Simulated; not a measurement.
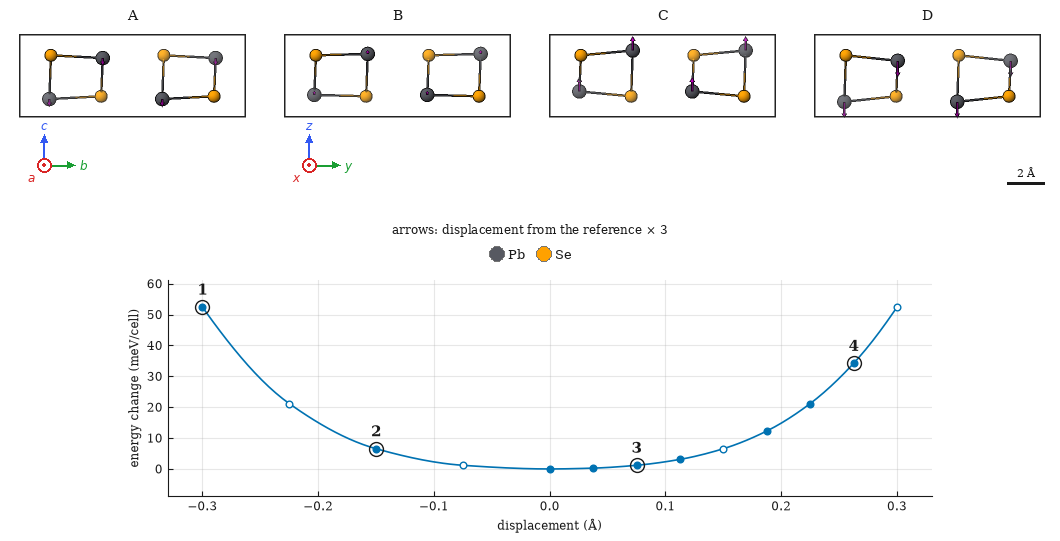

Energy scan for solid PbSe (Cmcm), in which the whole Pb sublattice is shifted rigidly, along Cartesian [0 0 1], all else fixed. The frames are shuffled; the numbered points of the plot belong to them. Hollow markers are points alike by symmetry, not computed again. The picture is a ball-and-stick view of the conventional cell (2 times the calculation's cell), repeated 1 × 1 × 1 with one cell outlined, seen along the a axis. Purple arrows: displacements from the reference. Lengths and directions refer to the drawn axes.

Level of theory: DFT PBE+D3(BJ), scalar-relativistic, plane waves, PAW. (plane-wave cutoff 420 eV; k-point mesh 8 × 8 × 6; occupations gaussian; smearing width 0.05 eV; no spin polarisation). Energies (free energies at the smearing named) are counted from the cell as listed in its source, which wasn't relaxed.

**Match the frames to the points.**

Point 1 is frame D (the displacement −0.30 Å, 52.4 meV/cell); 2 is frame A (the displacement −0.15 Å, 6.6 meV/cell); 3 is frame B (the displacement 0.075 Å, 1.2 meV/cell); 4 is frame C (the displacement 0.2625 Å, 34.2 meV/cell). Of the computed points the lowest is at the displacement 0.00 Å, 0.0 meV/cell. The end points stand at 52.4 meV/cell (−0.30 Å) and 52.4 meV/cell (0.30 Å). The well is symmetric. The distortion takes the space group from Cmcm to Cmc2_1.

Time and hardware: 9 of the runs behind this (PBE+D3(BJ) single point; inputs of 4 atoms) took 5.3 to 9.2 s of wall time each (median 9 s), on one thread (processor not recorded). The program was a development build.
